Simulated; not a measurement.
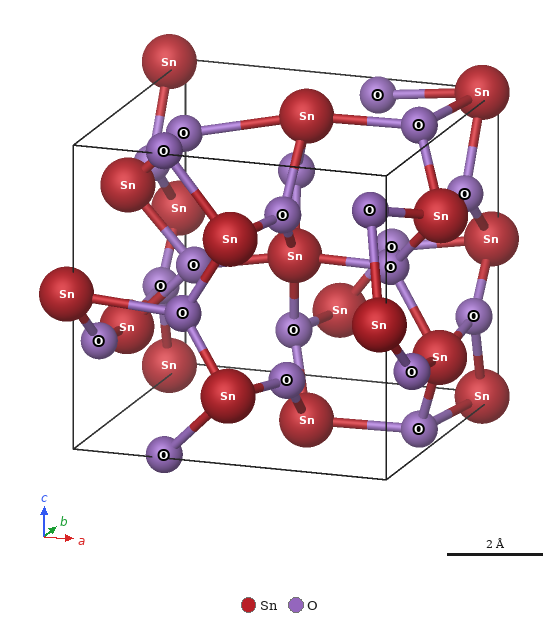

Fig. 1: The starting structure (ball-and-stick view of the cell of the calculation, seen slightly off an axis). An atom can appear more than once, as a periodic image.

## SnO2: molecular dynamics (part 1 of 2)

- system: SnO2 (P1, 24 atoms in the cell)
- method: DFT PBE-D3(BJ), scalar-relativistic, plane waves, PAW, PAW set soft_1, no spin polarisation

The structure derives from an entry of the Crystallography Open Database. It belongs to a series of runs on one base structure; here: dynamics from the last frame of the run before.

## Log
```
Warning: md: disabling space-group detection — thermal motion breaks the input geometry's symmetry, so no spatial operation reduces the k-mesh or symmetrises the density; time reversal is kept, so that k and −k are solved as one point where they differ and the mesh holds both, and exact exchange and, on two spinor components, a DFT+U term hold to it where the run has them: on two components no moment then forms, and a state that bears one, which a typed moment (crystal.atoms[].spin; refused beside efield: under a hybrid functional) reaches, can lie lower, under hf by electronvolts; crystal.symmetry.detect: false (a key that needs symmetry detection or time reversal refuses this as the deck is read) with time_reversal: false beside it drops time reversal too
band count auto-derived: 137 (N_el = 208.0; filled up to band 104; 128 by the electrons, moments and atoms)
Engine: dft, x86_64-unknown-linux-gnu
Pseudopotentials: kind: paw
Pseudopotential: Sn, paw, valence charge 14, recommended cutoff 420 eV (normal), [file]
Pseudopotential: O, paw, valence charge 6, recommended cutoff 420 eV (normal), [file]
Functional definition: PBE
  parameter kappa = 0.804
  parameter beta = 0.06672455060314922
  exchange = pbe_x(kappa = kappa, mu = beta*pi^2/3)
  correlation = pbe_c(beta = beta)
Crystal: 24 atoms, lattice volume = 328.949 Å³
Basis set: ecut = 420 eV, 6419 PW (Γ), exchange–correlation on 96×96×90 points (8 copies of the dense FFT grid, shifted against one another)
Bands: 137, of which v1, the nominal top of the filled ones, is band 104 counted from 1 (103 counted from 0)
Symmetry: 1 space group operations
k-points: 14 of 27 (time reversal used)
Non-local potential: Sn, projectors of the file, l = 0: 2, l = 1: 2, l = 2: 2, l = 3: 1
Non-local potential: O, projectors of the file, l = 0: 2, l = 1: 2, l = 2: 1
PAW form: soft (Blöchl's): semilocal exchange-correlation on the pseudo side does not see the compensation charge
PAW one-centre angular grid: Sn, 590 points (default); XC on 64 Gauss nodes
PAW one-centre angular grid: O, 110 points (default); XC on 64 Gauss nodes
Initial density: superposition of atomic densities (chi_scale 0.1, normalization cell, long waves kept (reshape's long-wave potential 0.09 eV rms))
Initial wavefunctions: pseudopotential atomic-orbital guess
Functional: x = pbe(κ = 0.804, μ = 0.2195149727645171), c = pbe(β = 0.06672455060314922)
SCF iter   1: F=—  HF=-57268.459947 eV  |F-HF|=—  |Δ(HF+E_count)|=         —  Δρ=6.49e-2  dr2=1.10e1  ethr=3.10e-3  ⟨swp⟩=5.8  Hψ=7953  notcnv=0  defer=17
preconditioner: auto → LDOS  [metal: Δε(μ)=0.710 eV  Ē_g=19.428 eV  σ=0.300 eV  W_gap=0.43  n_scr=80 (ndim 8)  ℏωp=29.5 eV  f_vac=0.014  D(μ)=1.89/eV (n_scr^D=6)  β→1.0]
SCF iter   2: F=—  HF=-57268.426977 eV  |F-HF|=—  |Δ(HF+E_count)|=   3.30e-2  Δρ=5.72e-2  dr2=8.72e0  ethr=3.10e-3  ⟨swp⟩=3.0  Hψ=4196  notcnv=0  defer=46
SCF iter   3: F=—  HF=-57266.211701 eV  |F-HF|=—  |Δ(HF+E_count)|=    2.22e0  Δρ=1.31e-2  dr2=5.34e-1  ethr=3.10e-3  ⟨swp⟩=2.9  Hψ=3496  notcnv=0  defer=46
SCF iter   4: F=—  HF=-57266.099596 eV  |F-HF|=—  |Δ(HF+E_count)|=   1.12e-1  Δρ=2.58e-3  dr2=2.25e-2  ethr=2.57e-4  ⟨swp⟩=2.6  Hψ=3454  notcnv=0  defer=41
SCF iter   5: F=—  HF=-57266.094513 eV  |F-HF|=—  |Δ(HF+E_count)|=   5.08e-3  Δρ=8.22e-4  dr2=1.88e-3  ethr=1.08e-5  ⟨swp⟩=2.1  Hψ=3299  notcnv=0  defer=41
SCF iter   6: F=—  HF=-57266.094415 eV  |F-HF|=—  |Δ(HF+E_count)|=   9.78e-5  Δρ=2.27e-4  dr2=1.10e-4  ethr=9.04e-7  ⟨swp⟩=2.0  Hψ=2647  notcnv=0  defer=41
SCF iter   7: F=—  HF=-57266.094493 eV  |F-HF|=—  |Δ(HF+E_count)|=   7.76e-5  Δρ=9.20e-5  dr2=2.18e-5  ethr=5.28e-8  ⟨swp⟩=2.0  Hψ=2647  notcnv=0  defer=41
SCF iter   8: F=—  HF=-57266.094694 eV  |F-HF|=—  |Δ(HF+E_count)|=   2.01e-4  Δρ=2.43e-5  dr2=1.44e-6  ethr=1.05e-8  ⟨swp⟩=2.0  Hψ=2650  notcnv=0  defer=41
SCF iter   9: F=—  HF=-57266.094695 eV  |F-HF|=—  |Δ(HF+E_count)|=   8.15e-7  Δρ=7.47e-6  dr2=1.43e-7  ethr=6.92e-10  ⟨swp⟩=2.0  Hψ=2511  notcnv=0  defer=41
SCF iter  10: F=-57266.094695 eV  HF=-57266.094695 eV  |F-HF|=1.16e-9  |Δ(HF+E_count)|=   9.50e-8  Δρ=2.47e-6  dr2=1.46e-8  ethr=1.15e-11  ⟨swp⟩=5.0  Hψ=6039  notcnv=0
SCF 1 converged in 10 iterations: F = -57266.094695 eV  dr2 = 1.46e-8
  greatest PAW one-centre occupation: 0.995 electrons in one spin orbital (limit 2), on the Sn atom at site 6 (counted from 0), in its partial waves of l = 2
md step     0: t =     0.00 fs  T =  2012.5 K  F+E_penalty+E_count = -57266.09469512 eV  E_kin = 6.243258 eV  (10 SCF iters)
Initial density: handed on by an earlier stage of this run
Initial wavefunctions: those handed on with the density
iter 1 solved again at ethr=5.95e-6 eV; its pass at ethr=3.10e-3 eV (dr2=1.24e-2 eV) is discarded
SCF iter   1: F=—  HF=-57266.069637 eV  |F-HF|=—  |Δ(HF+E_count)|=         —  Δρ=2.83e-3  dr2=1.28e-2  ethr=5.95e-6  ⟨swp⟩=2.0  Hψ=9999  notcnv=0
preconditioner: auto → LDOS  [metal: Δε(μ)=0.131 eV  Ē_g=18.943 eV  σ=0.300 eV  W_gap=0.11  n_scr=80 (ndim 8)  ℏωp=29.5 eV  f_vac=0.045  D(μ)=2.41/eV (n_scr^D=6)  β→1.0]
SCF iter   2: F=—  HF=-57266.070270 eV  |F-HF|=—  |Δ(HF+E_count)|=   6.32e-4  Δρ=1.75e-3  dr2=1.02e-2  ethr=5.95e-6  ⟨swp⟩=2.0  Hψ=3365  notcnv=0
SCF iter   3: F=—  HF=-57266.068107 eV  |F-HF|=—  |Δ(HF+E_count)|=   2.16e-3  Δρ=5.69e-4  dr2=9.49e-4  ethr=4.91e-6  ⟨swp⟩=2.1  Hψ=3344  notcnv=0
SCF iter   4: F=—  HF=-57266.067945 eV  |F-HF|=—  |Δ(HF+E_count)|=   1.62e-4  Δρ=1.30e-4  dr2=5.04e-5  ethr=4.56e-7  ⟨swp⟩=2.0  Hψ=2605  notcnv=0
SCF iter   5: F=—  HF=-57266.067913 eV  |F-HF|=—  |Δ(HF+E_count)|=   3.18e-5  Δρ=3.37e-5  dr2=2.82e-6  ethr=2.42e-8  ⟨swp⟩=2.0  Hψ=3032  notcnv=0
SCF iter   6: F=—  HF=-57266.068094 eV  |F-HF|=—  |Δ(HF+E_count)|=   1.80e-4  Δρ=9.27e-6  dr2=1.60e-7  ethr=1.35e-9  ⟨swp⟩=2.2  Hψ=2858  notcnv=0
SCF iter   7: F=-57266.068094 eV  HF=-57266.068094 eV  |F-HF|=1.02e-8  |Δ(HF+E_count)|=   6.91e-8  Δρ=2.87e-6  dr2=1.40e-8  ethr=1.15e-11  ⟨swp⟩=4.9  Hψ=5951  notcnv=0
SCF 2 converged in 7 iterations: F = -57266.068094 eV  dr2 = 1.40e-8
md step     1: t =     1.00 fs  T =  2050.6 K  F+E_penalty+E_count = -57266.06809367 eV  E_kin = 6.361575 eV  (7 SCF iters)
[... from here on the SCF iterations and repeated set-up lines of each step are left out, up to the last step ...]
md step     2: t =     2.00 fs  T =  2127.9 K  F+E_penalty+E_count = -57266.06544108 eV  E_kin = 6.601265 eV  (7 SCF iters)
md step     3: t =     3.00 fs  T =  2169.0 K  F+E_penalty+E_count = -57266.07501663 eV  E_kin = 6.728740 eV  (7 SCF iters)
md step     4: t =     4.00 fs  T =  2389.6 K  F+E_penalty+E_count = -57266.08467965 eV  E_kin = 7.413241 eV  (7 SCF iters)
md step     5: t =     5.00 fs  T =  2438.7 K  F+E_penalty+E_count = -57266.09520442 eV  E_kin = 7.565338 eV  (6 SCF iters)
md step     6: t =     6.00 fs  T =  2269.1 K  F+E_penalty+E_count = -57266.08760412 eV  E_kin = 7.039208 eV  (5 SCF iters)
md step     7: t =     7.00 fs  T =  2266.5 K  F+E_penalty+E_count = -57266.06979766 eV  E_kin = 7.031234 eV  (6 SCF iters)
md step     8: t =     8.00 fs  T =  2093.4 K  F+E_penalty+E_count = -57266.06260877 eV  E_kin = 6.494129 eV  (5 SCF iters)
md step     9: t =     9.00 fs  T =  2101.9 K  F+E_penalty+E_count = -57266.07100496 eV  E_kin = 6.520647 eV  (6 SCF iters)
md step    10: t =    10.00 fs  T =  2113.0 K  F+E_penalty+E_count = -57266.09314300 eV  E_kin = 6.555042 eV  (7 SCF iters)
md step    11: t =    11.00 fs  T =  2078.7 K  F+E_penalty+E_count = -57266.11935518 eV  E_kin = 6.448777 eV  (6 SCF iters)
md step    12: t =    12.00 fs  T =  2089.5 K  F+E_penalty+E_count = -57266.14776127 eV  E_kin = 6.482215 eV  (5 SCF iters)
md step    13: t =    13.00 fs  T =  1977.8 K  F+E_penalty+E_count = -57266.18409914 eV  E_kin = 6.135667 eV  (6 SCF iters)
md step    14: t =    14.00 fs  T =  1879.6 K  F+E_penalty+E_count = -57266.22599362 eV  E_kin = 5.831068 eV  (6 SCF iters)
md step    15: t =    15.00 fs  T =  1851.7 K  F+E_penalty+E_count = -57266.25823182 eV  E_kin = 5.744398 eV  (6 SCF iters)
md step    16: t =    16.00 fs  T =  1798.3 K  F+E_penalty+E_count = -57266.26850968 eV  E_kin = 5.578647 eV  (6 SCF iters)
md step    17: t =    17.00 fs  T =  1696.3 K  F+E_penalty+E_count = -57266.28094572 eV  E_kin = 5.262321 eV  (6 SCF iters)
md step    18: t =    18.00 fs  T =  1622.1 K  F+E_penalty+E_count = -57266.32250149 eV  E_kin = 5.032283 eV  (6 SCF iters)
md step    19: t =    19.00 fs  T =  1677.1 K  F+E_penalty+E_count = -57266.39324624 eV  E_kin = 5.202638 eV  (6 SCF iters)
md step    20: t =    20.00 fs  T =  1707.7 K  F+E_penalty+E_count = -57266.48838070 eV  E_kin = 5.297543 eV  (7 SCF iters)
md step    21: t =    21.00 fs  T =  1561.2 K  F+E_penalty+E_count = -57266.60025873 eV  E_kin = 4.843232 eV  (5 SCF iters)
md step    22: t =    22.00 fs  T =  1773.8 K  F+E_penalty+E_count = -57266.71872260 eV  E_kin = 5.502894 eV  (6 SCF iters)
md step    23: t =    23.00 fs  T =  1987.8 K  F+E_penalty+E_count = -57266.83556337 eV  E_kin = 6.166753 eV  (6 SCF iters)
md step    24: t =    24.00 fs  T =  2043.8 K  F+E_penalty+E_count = -57266.95343478 eV  E_kin = 6.340356 eV  (5 SCF iters)
md step    25: t =    25.00 fs  T =  2143.6 K  F+E_penalty+E_count = -57267.09638786 eV  E_kin = 6.649963 eV  (5 SCF iters)
md step    26: t =    26.00 fs  T =  2145.6 K  F+E_penalty+E_count = -57267.25931519 eV  E_kin = 6.656139 eV  (6 SCF iters)
md step    27: t =    27.00 fs  T =  2043.6 K  F+E_penalty+E_count = -57267.42210826 eV  E_kin = 6.339739 eV  (6 SCF iters)
md step    28: t =    28.00 fs  T =  1976.5 K  F+E_penalty+E_count = -57267.56740323 eV  E_kin = 6.131447 eV  (6 SCF iters)
md step    29: t =    29.00 fs  T =  2063.6 K  F+E_penalty+E_count = -57267.69122417 eV  E_kin = 6.401879 eV  (5 SCF iters)
md step    30: t =    30.00 fs  T =  1956.6 K  F+E_penalty+E_count = -57267.80145219 eV  E_kin = 6.069691 eV  (8 SCF iters)
md step    31: t =    31.00 fs  T =  2084.4 K  F+E_penalty+E_count = -57267.90078853 eV  E_kin = 6.466447 eV  (6 SCF iters)
md step    32: t =    32.00 fs  T =  2085.8 K  F+E_penalty+E_count = -57267.98049901 eV  E_kin = 6.470636 eV  (6 SCF iters)
md step    33: t =    33.00 fs  T =  2222.2 K  F+E_penalty+E_count = -57268.04778455 eV  E_kin = 6.893760 eV  (6 SCF iters)
md step    34: t =    34.00 fs  T =  2291.4 K  F+E_penalty+E_count = -57268.12312403 eV  E_kin = 7.108548 eV  (6 SCF iters)
md step    35: t =    35.00 fs  T =  2366.7 K  F+E_penalty+E_count = -57268.19052403 eV  E_kin = 7.341976 eV  (6 SCF iters)
md step    36: t =    36.00 fs  T =  2436.0 K  F+E_penalty+E_count = -57268.27071938 eV  E_kin = 7.557149 eV  (6 SCF iters)
md step    37: t =    37.00 fs  T =  2488.2 K  F+E_penalty+E_count = -57268.37275556 eV  E_kin = 7.719112 eV  (6 SCF iters)
md step    38: t =    38.00 fs  T =  2604.9 K  F+E_penalty+E_count = -57268.49488760 eV  E_kin = 8.080905 eV  (5 SCF iters)
md step    39: t =    39.00 fs  T =  2621.3 K  F+E_penalty+E_count = -57268.62453537 eV  E_kin = 8.132052 eV  (6 SCF iters)
md step    40: t =    40.00 fs  T =  2685.4 K  F+E_penalty+E_count = -57268.74542479 eV  E_kin = 8.330874 eV  (7 SCF iters)
md step    41: t =    41.00 fs  T =  2570.7 K  F+E_penalty+E_count = -57268.87268858 eV  E_kin = 7.974819 eV  (6 SCF iters)
md step    42: t =    42.00 fs  T =  2517.0 K  F+E_penalty+E_count = -57269.00122880 eV  E_kin = 7.808434 eV  (6 SCF iters)
md step    43: t =    43.00 fs  T =  2574.7 K  F+E_penalty+E_count = -57269.10701075 eV  E_kin = 7.987345 eV  (5 SCF iters)
md step    44: t =    44.00 fs  T =  2562.7 K  F+E_penalty+E_count = -57269.17657386 eV  E_kin = 7.950087 eV  (6 SCF iters)
md step    45: t =    45.00 fs  T =  2714.0 K  F+E_penalty+E_count = -57269.21080782 eV  E_kin = 8.419484 eV  (6 SCF iters)
md step    46: t =    46.00 fs  T =  2586.6 K  F+E_penalty+E_count = -57269.19957814 eV  E_kin = 8.024296 eV  (6 SCF iters)
md step    47: t =    47.00 fs  T =  2448.1 K  F+E_penalty+E_count = -57269.16207471 eV  E_kin = 7.594677 eV  (6 SCF iters)
md step    48: t =    48.00 fs  T =  2468.7 K  F+E_penalty+E_count = -57269.10923461 eV  E_kin = 7.658470 eV  (6 SCF iters)
md step    49: t =    49.00 fs  T =  2336.1 K  F+E_penalty+E_count = -57269.00794379 eV  E_kin = 7.247242 eV  (6 SCF iters)
md step    50: t =    50.00 fs  T =  2220.5 K  F+E_penalty+E_count = -57268.85685477 eV  E_kin = 6.888416 eV  (8 SCF iters)
md step    51: t =    51.00 fs  T =  2135.2 K  F+E_penalty+E_count = -57268.71152224 eV  E_kin = 6.623985 eV  (6 SCF iters)
md step    52: t =    52.00 fs  T =  2142.7 K  F+E_penalty+E_count = -57268.60308083 eV  E_kin = 6.647187 eV  (6 SCF iters)
md step    53: t =    53.00 fs  T =  2089.4 K  F+E_penalty+E_count = -57268.51802822 eV  E_kin = 6.481781 eV  (6 SCF iters)
md step    54: t =    54.00 fs  T =  2210.3 K  F+E_penalty+E_count = -57268.44856430 eV  E_kin = 6.856874 eV  (6 SCF iters)
md step    55: t =    55.00 fs  T =  2311.5 K  F+E_penalty+E_count = -57268.40751493 eV  E_kin = 7.170823 eV  (6 SCF iters)
md step    56: t =    56.00 fs  T =  2373.3 K  F+E_penalty+E_count = -57268.42128233 eV  E_kin = 7.362493 eV  (6 SCF iters)
md step    57: t =    57.00 fs  T =  2286.7 K  F+E_penalty+E_count = -57268.45768638 eV  E_kin = 7.093843 eV  (5 SCF iters)
md step    58: t =    58.00 fs  T =  2231.5 K  F+E_penalty+E_count = -57268.49300900 eV  E_kin = 6.922769 eV  (6 SCF iters)
md step    59: t =    59.00 fs  T =  2188.3 K  F+E_penalty+E_count = -57268.52830814 eV  E_kin = 6.788541 eV  (6 SCF iters)
md step    60: t =    60.00 fs  T =  2164.7 K  F+E_penalty+E_count = -57268.55246404 eV  E_kin = 6.715556 eV  (8 SCF iters)
md step    61: t =    61.00 fs  T =  2283.8 K  F+E_penalty+E_count = -57268.55384890 eV  E_kin = 7.084829 eV  (6 SCF iters)
md step    62: t =    62.00 fs  T =  2145.7 K  F+E_penalty+E_count = -57268.53371912 eV  E_kin = 6.656467 eV  (6 SCF iters)
md step    63: t =    63.00 fs  T =  2173.1 K  F+E_penalty+E_count = -57268.49781696 eV  E_kin = 6.741361 eV  (6 SCF iters)
md step    64: t =    64.00 fs  T =  2098.1 K  F+E_penalty+E_count = -57268.43496665 eV  E_kin = 6.508844 eV  (6 SCF iters)
md step    65: t =    65.00 fs  T =  1896.4 K  F+E_penalty+E_count = -57268.35836134 eV  E_kin = 5.882976 eV  (6 SCF iters)
md step    66: t =    66.00 fs  T =  1876.3 K  F+E_penalty+E_count = -57268.27329807 eV  E_kin = 5.820773 eV  (6 SCF iters)
md step    67: t =    67.00 fs  T =  1903.8 K  F+E_penalty+E_count = -57268.20522776 eV  E_kin = 5.906017 eV  (6 SCF iters)
md step    68: t =    68.00 fs  T =  1899.6 K  F+E_penalty+E_count = -57268.18254782 eV  E_kin = 5.892888 eV  (6 SCF iters)
md step    69: t =    69.00 fs  T =  2011.3 K  F+E_penalty+E_count = -57268.20502765 eV  E_kin = 6.239675 eV  (6 SCF iters)
md step    70: t =    70.00 fs  T =  2067.5 K  F+E_penalty+E_count = -57268.28403897 eV  E_kin = 6.414031 eV  (8 SCF iters)
md step    71: t =    71.00 fs  T =  2190.6 K  F+E_penalty+E_count = -57268.41940061 eV  E_kin = 6.795789 eV  (6 SCF iters)
md step    72: t =    72.00 fs  T =  2422.2 K  F+E_penalty+E_count = -57268.58163771 eV  E_kin = 7.514194 eV  (6 SCF iters)
md step    73: t =    73.00 fs  T =  2581.0 K  F+E_penalty+E_count = -57268.73379067 eV  E_kin = 8.006894 eV  (6 SCF iters)
md step    74: t =    74.00 fs  T =  2483.2 K  F+E_penalty+E_count = -57268.85787310 eV  E_kin = 7.703628 eV  (6 SCF iters)
md step    75: t =    75.00 fs  T =  2289.1 K  F+E_penalty+E_count = -57268.95161940 eV  E_kin = 7.101374 eV  (6 SCF iters)
md step    76: t =    76.00 fs  T =  2301.5 K  F+E_penalty+E_count = -57269.00227496 eV  E_kin = 7.139725 eV  (6 SCF iters)
md step    77: t =    77.00 fs  T =  2351.0 K  F+E_penalty+E_count = -57269.01063301 eV  E_kin = 7.293281 eV  (6 SCF iters)
md step    78: t =    78.00 fs  T =  2278.9 K  F+E_penalty+E_count = -57269.00287449 eV  E_kin = 7.069623 eV  (6 SCF iters)
md step    79: t =    79.00 fs  T =  2436.5 K  F+E_penalty+E_count = -57268.98644373 eV  E_kin = 7.558520 eV  (6 SCF iters)
md step    80: t =    80.00 fs  T =  2533.0 K  F+E_penalty+E_count = -57268.98781669 eV  E_kin = 7.858111 eV  (8 SCF iters)
md step    81: t =    81.00 fs  T =  2525.4 K  F+E_penalty+E_count = -57269.01965794 eV  E_kin = 7.834392 eV  (6 SCF iters)
md step    82: t =    82.00 fs  T =  2535.6 K  F+E_penalty+E_count = -57269.06521817 eV  E_kin = 7.865933 eV  (6 SCF iters)
md step    83: t =    83.00 fs  T =  2384.7 K  F+E_penalty+E_count = -57269.10104693 eV  E_kin = 7.397799 eV  (6 SCF iters)
md step    84: t =    84.00 fs  T =  2135.2 K  F+E_penalty+E_count = -57269.12910757 eV  E_kin = 6.623879 eV  (6 SCF iters)
md step    85: t =    85.00 fs  T =  2144.6 K  F+E_penalty+E_count = -57269.16924054 eV  E_kin = 6.652963 eV  (6 SCF iters)
md step    86: t =    86.00 fs  T =  2188.9 K  F+E_penalty+E_count = -57269.23715488 eV  E_kin = 6.790618 eV  (6 SCF iters)
md step    87: t =    87.00 fs  T =  2208.9 K  F+E_penalty+E_count = -57269.32287617 eV  E_kin = 6.852402 eV  (6 SCF iters)
md step    88: t =    88.00 fs  T =  2367.4 K  F+E_penalty+E_count = -57269.39137294 eV  E_kin = 7.344278 eV  (6 SCF iters)
md step    89: t =    89.00 fs  T =  2249.9 K  F+E_penalty+E_count = -57269.43430762 eV  E_kin = 6.979803 eV  (6 SCF iters)
md step    90: t =    90.00 fs  T =  2215.6 K  F+E_penalty+E_count = -57269.44400673 eV  E_kin = 6.873427 eV  (8 SCF iters)
md step    91: t =    91.00 fs  T =  2329.4 K  F+E_penalty+E_count = -57269.40796859 eV  E_kin = 7.226276 eV  (6 SCF iters)
md step    92: t =    92.00 fs  T =  2217.5 K  F+E_penalty+E_count = -57269.33831381 eV  E_kin = 6.879227 eV  (6 SCF iters)
md step    93: t =    93.00 fs  T =  2312.9 K  F+E_penalty+E_count = -57269.26331705 eV  E_kin = 7.175290 eV  (6 SCF iters)
md step    94: t =    94.00 fs  T =  2228.4 K  F+E_penalty+E_count = -57269.18365498 eV  E_kin = 6.913054 eV  (6 SCF iters)
md step    95: t =    95.00 fs  T =  2125.9 K  F+E_penalty+E_count = -57269.08760948 eV  E_kin = 6.594986 eV  (6 SCF iters)
md step    96: t =    96.00 fs  T =  2177.2 K  F+E_penalty+E_count = -57268.97454122 eV  E_kin = 6.754125 eV  (6 SCF iters)
md step    97: t =    97.00 fs  T =  2199.8 K  F+E_penalty+E_count = -57268.83326713 eV  E_kin = 6.824387 eV  (6 SCF iters)
md step    98: t =    98.00 fs  T =  2079.0 K  F+E_penalty+E_count = -57268.68578150 eV  E_kin = 6.449473 eV  (6 SCF iters)
md step    99: t =    99.00 fs  T =  2065.1 K  F+E_penalty+E_count = -57268.55546394 eV  E_kin = 6.406554 eV  (6 SCF iters)
md step   100: t =   100.00 fs  T =  2075.5 K  F+E_penalty+E_count = -57268.43218781 eV  E_kin = 6.438811 eV  (7 SCF iters)
md step   101: t =   101.00 fs  T =  1998.8 K  F+E_penalty+E_count = -57268.33202635 eV  E_kin = 6.200786 eV  (6 SCF iters)
md step   102: t =   102.00 fs  T =  1868.8 K  F+E_penalty+E_count = -57268.25929933 eV  E_kin = 5.797362 eV  (5 SCF iters)
md step   103: t =   103.00 fs  T =  1801.8 K  F+E_penalty+E_count = -57268.20721828 eV  E_kin = 5.589505 eV  (5 SCF iters)
md step   104: t =   104.00 fs  T =  1746.0 K  F+E_penalty+E_count = -57268.16869143 eV  E_kin = 5.416460 eV  (6 SCF iters)
md step   105: t =   105.00 fs  T =  1789.0 K  F+E_penalty+E_count = -57268.13504851 eV  E_kin = 5.549981 eV  (6 SCF iters)
md step   106: t =   106.00 fs  T =  1697.6 K  F+E_penalty+E_count = -57268.11426548 eV  E_kin = 5.266454 eV  (5 SCF iters)
md step   107: t =   107.00 fs  T =  1654.2 K  F+E_penalty+E_count = -57268.12349458 eV  E_kin = 5.131749 eV  (5 SCF iters)
md step   108: t =   108.00 fs  T =  1717.1 K  F+E_penalty+E_count = -57268.14158325 eV  E_kin = 5.326995 eV  (5 SCF iters)
```

The PBE-D3(BJ) dynamics run behind this (24 atoms in its input) needed 31 min of wall time on 4 threads of AMD EPYC 7R43 (Zen 3), with a peak memory of 1.7 GiB. Command: `dft run input.yaml --threads 4 --pin off --max-ram 10240MiB --backend cpu --events-out ev --progress --plain --runs-dir out`. The host was shared, so the time is rough. The program was a development build.
